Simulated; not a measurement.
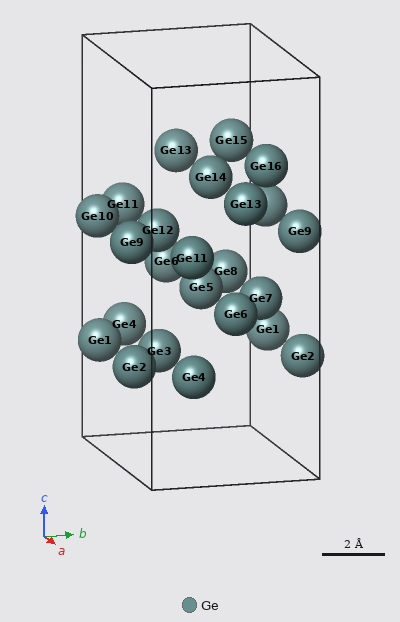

**Figure 1.** The structure (spheres-only view of the cell of the calculation, with the vacuum cut short, seen slightly off an axis; atoms are numbered from 1 in the order of the input). An atom can appear more than once, as a periodic image.

# Single-point calculation of Ge (part 1 of 2)

- system: Ge (slab, 16 atoms in the cell)
- method: DFT PBE+D3(BJ), scalar-relativistic, plane waves, PAW, no spin polarisation

The structure derives from an entry of the Crystallography Open Database. It belongs to a series of runs on one base structure; here: the slab at its places in the relaxed adsorbed structure. Figures and captions count atoms from 1; the log counts them from 0 in places.

**Output**
```
Engine: dft, x86_64-unknown-linux-gnu
Pseudopotentials: kind: paw
Pseudopotential: Ge, paw, valence charge 14, recommended cutoff 420 eV (normal), Ge.paw
Functional definition: PBE
  parameter kappa = 0.804
  parameter beta = 0.06672455060314922
  exchange = pbe_x(kappa = kappa, mu = beta*pi^2/3)
  correlation = pbe_c(beta = beta)
Crystal: 16 atoms, lattice volume = 1211.906 Å³
Basis set: ecut = 420 eV, 23801 PW (Γ), exchange–correlation on 108×80×360 points (8 copies of the dense FFT grid, shifted against one another)
Bands: 135, of which v1, the nominal top of the filled ones, is band 112 counted from 1 (111 counted from 0)
Symmetry: 1 space group operations
Space group: P1 (ITA 1), of the structure as read, at distance tolerance 1.1e-4 Å
k-points: 7 of 12 (time reversal used)
Non-local potential: Ge, projectors of the file, l = 0: 2, l = 1: 2, l = 2: 3, l = 3: 1
PAW form: soft (Blöchl's): semilocal exchange-correlation on the pseudo side does not see the compensation charge
PAW one-centre angular grid: Ge, 590 points (default); XC on 64 Gauss nodes
Initial density: superposition of atomic densities (neutral atoms: chi_scale 0, normalization atom), corrected by the library's trained network
Initial wavefunctions: pseudopotential atomic-orbital guess
Functional: x = pbe(κ = 0.804, μ = 0.2195149727645171), c = pbe(β = 0.06672455060314922)
SCF iter   1: F=—  HF=-68717.003429 eV  |F-HF|=—  |Δ(HF+E_count)|=         —  Δρ=2.02e-3  dr2=2.83e-1  ethr=1.77e-3  p=0.063 e·Å  D=9.35e-3 V/Å  ΔV_dip=-0.25 eV  dr2_dipole=7.19e-2  V_vac-E_F(+/−)=4.45/4.70 eV  ⟨swp⟩=6.1  Hψ=3482  notcnv=0  defer=25
efield: sawtooth ramp at fractional position 0.9050 (placed from the atoms, in the widest stretch of the axis that holds none; the zero of the levels goes with the place), width 0.0400; the density the first Hamiltonian is built on has a dipole p = 0.063 e·Å; the dipole correction subtracts the counter field D = 9.35e-3 V/Å, which shifts the + side's vacuum level by -0.25 eV against the − side's; the planar-averaged density in the ramp window peaks in size at 1.1e-5 e/Å³
preconditioner: auto → LDOS  [metal: Δε(μ)=0.010 eV  Ē_g=21.804 eV  σ=0.100 eV  W_gap=0.06  n_scr=182 (ndim 8)  ℏωp=16.0 eV  f_vac=0.646  D(μ)=15.46/eV (n_scr^D=72)  β→1.0]
SCF iter   2: F=—  HF=-68716.979194 eV  |F-HF|=—  |Δ(HF+E_count)|=   2.42e-2  Δρ=9.36e-4  dr2=3.64e-2  ethr=1.27e-4  p=0.047 e·Å  D=6.99e-3 V/Å  ΔV_dip=-0.18 eV  dr2_dipole=8.32e-3  V_vac-E_F(+/−)=4.51/4.70 eV  ⟨swp⟩=2.0  Hψ=1165  notcnv=0  defer=53
SCF iter   3: F=—  HF=-68716.978468 eV  |F-HF|=—  |Δ(HF+E_count)|=   7.27e-4  Δρ=6.28e-4  dr2=1.27e-2  ethr=1.63e-5  p=0.036 e·Å  D=5.36e-3 V/Å  ΔV_dip=-0.14 eV  dr2_dipole=1.78e-3  V_vac-E_F(+/−)=4.56/4.70 eV  ⟨swp⟩=2.0  Hψ=1283  notcnv=0  defer=53
SCF iter   4: F=—  HF=-68716.976024 eV  |F-HF|=—  |Δ(HF+E_count)|=   2.44e-3  Δρ=2.12e-4  dr2=1.90e-3  ethr=5.68e-6  p=0.032 e·Å  D=4.84e-3 V/Å  ΔV_dip=-0.13 eV  dr2_dipole=2.83e-4  V_vac-E_F(+/−)=4.56/4.69 eV  ⟨swp⟩=2.0  Hψ=1279  notcnv=0  defer=53
SCF iter   5: F=—  HF=-68716.975795 eV  |F-HF|=—  |Δ(HF+E_count)|=   2.29e-4  Δρ=1.04e-4  dr2=3.27e-4  ethr=8.47e-7  p=0.030 e·Å  D=4.47e-3 V/Å  ΔV_dip=-0.12 eV  dr2_dipole=1.63e-5  V_vac-E_F(+/−)=4.57/4.69 eV  ⟨swp⟩=2.0  Hψ=1278  notcnv=0  defer=53
SCF iter   6: F=—  HF=-68716.975781 eV  |F-HF|=—  |Δ(HF+E_count)|=   1.37e-5  Δρ=5.13e-5  dr2=9.85e-5  ethr=1.46e-7  p=0.029 e·Å  D=4.34e-3 V/Å  ΔV_dip=-0.11 eV  dr2_dipole=1.76e-6  V_vac-E_F(+/−)=4.57/4.69 eV  ⟨swp⟩=2.0  Hψ=1281  notcnv=0  defer=53
SCF iter   7: F=—  HF=-68716.975796 eV  |F-HF|=—  |Δ(HF+E_count)|=   1.49e-5  Δρ=1.75e-5  dr2=1.26e-5  ethr=4.40e-8  p=0.029 e·Å  D=4.33e-3 V/Å  ΔV_dip=-0.11 eV  dr2_dipole=4.25e-7  V_vac-E_F(+/−)=4.58/4.69 eV  ⟨swp⟩=2.1  Hψ=1203  notcnv=0  defer=49
SCF iter   8: F=—  HF=-68716.975798 eV  |F-HF|=—  |Δ(HF+E_count)|=   1.99e-6  Δρ=7.49e-6  dr2=3.18e-6  ethr=5.60e-9  p=0.029 e·Å  D=4.33e-3 V/Å  ΔV_dip=-0.11 eV  dr2_dipole=2.88e-7  V_vac-E_F(+/−)=4.58/4.69 eV  ⟨swp⟩=2.0  Hψ=1015  notcnv=0  defer=49
SCF iter   9: F=—  HF=-68716.975799 eV  |F-HF|=—  |Δ(HF+E_count)|=   5.76e-7  Δρ=3.06e-6  dr2=5.59e-7  ethr=1.42e-9  p=0.029 e·Å  D=4.34e-3 V/Å  ΔV_dip=-0.11 eV  dr2_dipole=5.70e-8  V_vac-E_F(+/−)=4.57/4.69 eV  ⟨swp⟩=2.0  Hψ=1038  notcnv=0  defer=49
SCF iter  10: F=—  HF=-68716.975799 eV  |F-HF|=—  |Δ(HF+E_count)|=   2.07e-7  Δρ=1.74e-6  dr2=1.65e-7  ethr=2.50e-10  p=0.029 e·Å  D=4.33e-3 V/Å  ΔV_dip=-0.11 eV  dr2_dipole=3.06e-8  V_vac-E_F(+/−)=4.57/4.69 eV  ⟨swp⟩=2.9  Hψ=1685  notcnv=0  defer=49
SCF iter  11: F=-68716.975799 eV  HF=-68716.975799 eV  |F-HF|=2.21e-8  |Δ(HF+E_count)|=   2.23e-8  Δρ=8.48e-7  dr2=2.48e-8  ethr=4.46e-11  p=0.029 e·Å  D=4.33e-3 V/Å  ΔV_dip=-0.11 eV  dr2_dipole=1.89e-9  V_vac-E_F(+/−)=4.57/4.69 eV  ⟨swp⟩=13.6  Hψ=4210  notcnv=0
SCF 1 converged in 11 iterations: F = -68716.975799 eV  dr2 = 2.48e-8
  greatest PAW one-centre occupation: 0.998 electrons in one spin orbital (limit 2), on the Ge atom at site 15 (counted from 0), in its partial waves of l = 2
```

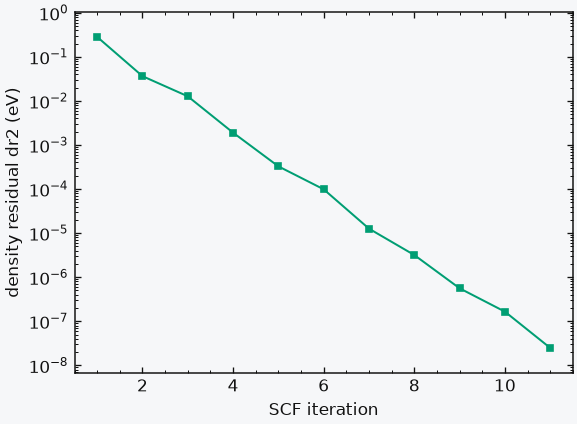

**Figure 2.** Convergence of the self-consistent field: density residual dr2 against the SCF iteration. The residual falls at every step.

```
SCF converged after 11 iterations
Free energy (F): -68716.975799 eV
Harris-Foulkes:  -68716.975799 eV  (|F-HF|=2.21e-8)
Internal energy: -68716.896796 eV  (E = F + TS)
E sigma→0 (E₀):  -68716.936297 eV
Entropy (-TS):   -0.079003 eV (-4.938 meV/atom)
Fermi energy:    -0.781233 eV
Dipole field:    D = 0.004306 V/Å  (p = 0.028837 e·Å, saw-weighted, corrected)
Work function:   Φ+ = 4.5751 eV   Φ− = 4.6887 eV
Levels:          The Fermi level and band energies are counted from a zero that moves with the ramp; work functions are not
--- Per-component energies (eV) ---
  E_band       = -4385.342951
  E_kinetic    = 1765.744054
  E_local      = -253126.862846  (includes V_loc(G=0)·N_el)
  E_nonlocal   = 6673.454539
  E_hartree    = 123142.507188
  E_xc         = -1200.405204
  E_vxc        = -1020.559003  (∫ρ·V_xc dr)
  E_paw        = -32293.401146  (= ΣΔE_a)
  E_vpaw       = -4962.284387  (= ΣTr[D̂ρ^β])
  E_aug_tail   = 0.004851  (compensation charges beyond the density's cutoff)
  E_efield     = 0.000062  (sawtooth field / dipole correction)
  E_vefield    = 0.170877  (∫n·V_field dr)
  E_ewald      = 86325.702928
  E_disp       = -3.641222  (pairwise vdW)
  E_smearing   = -0.079003  (= −TS)
  E_closure    = 0.000000  (closes the sum)
  Σ components = -68716.975799   (vs F -68716.975799, Δ=0.00e0)
--- Forces (eV/Å), atoms counted from 1 ---
  atom   1  Ge     0.00116692     0.12014153     0.09000642
  atom   2  Ge    -0.00182968     0.10414413     0.07619257
  atom   3  Ge    -0.00219836    -0.16647938    -0.26175567
  atom   4  Ge     0.00277468    -0.19061023    -0.25941349
  atom   5  Ge     0.00720379    -0.17409656     0.19497599
  atom   6  Ge    -0.00770013    -0.10138965     0.11060510
  atom   7  Ge    -0.00730663     0.21661504     0.00296727
  atom   8  Ge     0.00718099     0.20956581    -0.00177220
  atom   9  Ge     0.01767788    -0.04616450     0.00555624
  atom  10  Ge    -0.02057395    -0.04467467     0.00142777
  atom  11  Ge    -0.00420310     0.02924781     0.17473051
  atom  12  Ge     0.00593277     0.03369926    -0.02248697
  atom  13  Ge    -0.00550814     0.05346058    -0.04393287
  atom  14  Ge     0.00144575     0.02750012    -0.05136695
  atom  15  Ge    -0.10014497    -0.03127848     0.01484837
  atom  16  Ge     0.10608250    -0.03969378    -0.03056158
  max |Σ_I F_I| component: 2.05e-5 eV/Å
--- Band table (eV; the first three rows and the last of 7) ---
  k-point 0: bands = ["-25.4188", "-25.4106", "-25.3992", "-25.3962", "-25.3946", "-25.3884", "-25.3797", "-25.3746", "-25.3627", "-25.3539", "-25.3496", "-25.3438", "-25.3403", "-25.3379", "-25.3323", "-25.3139", "-25.3089", "-25.3017", "-25.3009", "-25.2971", "-25.2924", "-25.2829", "-25.2790", "-25.2699", "-25.2619", "-25.2611", "-25.2576", "-25.2541", "-25.2534", "-25.2452", "-25.2321", "-25.2119", "-25.2080", "-25.2063", "-25.2027", "-25.2017", "-25.1880", "-25.1711", "-25.1687", "-25.1680", "-25.1621", "-25.1572", "-25.1532", "-25.1290", "-25.1137", "-25.1106", "-25.1017", "-25.1011", "-25.0961", "-25.0909", "-25.0764", "-25.0535", "-25.0451", "-25.0266", "-24.9972", "-24.9882", "-24.9831", "-24.9824", "-24.9726", "-24.9542", "-24.9483", "-24.9318", "-24.9033", "-24.8940", "-24.8800", "-24.8795", "-24.8629", "-24.8193", "-24.8110", "-24.7960", "-24.7638", "-24.7584", "-24.7471", "-24.7442", "-24.7436", "-24.7365", "-24.7345", "-24.7287", "-24.7216", "-24.7147", "-12.7037", "-11.6240", "-10.9250", "-10.7327", "-10.2398", "-9.6903", "-9.6418", "-9.4597", "-8.7690", "-8.1325", "-8.1265", "-7.3500", "-7.2457", "-7.1481", "-5.2777", "-4.2768", "-4.1254", "-3.9228", "-3.7560", "-3.5940", "-3.1425", "-3.1318", "-3.0513", "-2.7954", "-2.6924", "-2.2491", "-2.1744", "-1.7961", "-1.2147", "-1.1957", "-1.1768", "-0.8064", "-0.6163", "-0.4780", "-0.3350", "0.4903", "0.7250", "0.9098", "1.1520", "1.1843", "1.4034", "1.5358", "1.5609", "1.7744", "1.9451", "2.2632", "2.5403", "2.8313", "3.0929", "3.3477", "3.5344", "3.7736", "3.8143", "3.8211", "4.0452"]
  k-point 1: bands = ["-25.4190", "-25.4107", "-25.3983", "-25.3954", "-25.3936", "-25.3864", "-25.3800", "-25.3748", "-25.3658", "-25.3633", "-25.3520", "-25.3419", "-25.3389", "-25.3278", "-25.3270", "-25.3132", "-25.3113", "-25.3022", "-25.2981", "-25.2945", "-25.2906", "-25.2851", "-25.2811", "-25.2802", "-25.2683", "-25.2640", "-25.2630", "-25.2494", "-25.2465", "-25.2413", "-25.2356", "-25.2149", "-25.2077", "-25.2071", "-25.2007", "-25.1932", "-25.1877", "-25.1746", "-25.1701", "-25.1664", "-25.1656", "-25.1524", "-25.1478", "-25.1292", "-25.1138", "-25.1124", "-25.1024", "-25.1021", "-25.0957", "-25.0942", "-25.0750", "-25.0538", "-25.0452", "-25.0274", "-24.9974", "-24.9881", "-24.9840", "-24.9815", "-24.9688", "-24.9541", "-24.9480", "-24.9344", "-24.9024", "-24.8932", "-24.8813", "-24.8803", "-24.8621", "-24.8195", "-24.8112", "-24.7964", "-24.7636", "-24.7585", "-24.7471", "-24.7443", "-24.7436", "-24.7365", "-24.7345", "-24.7288", "-24.7217", "-24.7147", "-12.4647", "-11.4531", "-10.8246", "-10.6505", "-10.6205", "-10.4298", "-9.6012", "-9.5827", "-8.2189", "-8.1679", "-7.6884", "-7.5250", "-7.4709", "-7.3836", "-5.8566", "-4.1496", "-3.9900", "-3.6489", "-3.6167", "-3.5324", "-3.4797", "-3.0262", "-2.9164", "-2.9026", "-2.4993", "-2.1098", "-1.9109", "-1.6257", "-1.3429", "-1.1933", "-0.9956", "-0.8458", "-0.8092", "-0.3760", "-0.3600", "-0.0946", "0.8611", "0.9529", "1.0372", "1.3134", "1.5493", "1.7553", "1.8212", "1.8366", "2.1170", "2.7389", "3.1144", "3.1548", "3.2024", "3.5116", "3.6719", "3.7456", "3.8098", "4.0570", "4.3558"]
```

Run time: the PBE+D3(BJ) single point behind this (16 atoms in its input) took 15 s on 4 threads of Intel Xeon 6975P-C (Granite Rapids), with a peak memory of 3.1 GiB. The command was `dft run input.yaml --threads 4 --pin off --max-ram 10240MiB --backend cpu --events-out ev --progress --plain --runs-dir out`. The host was shared, and the program was a development build.
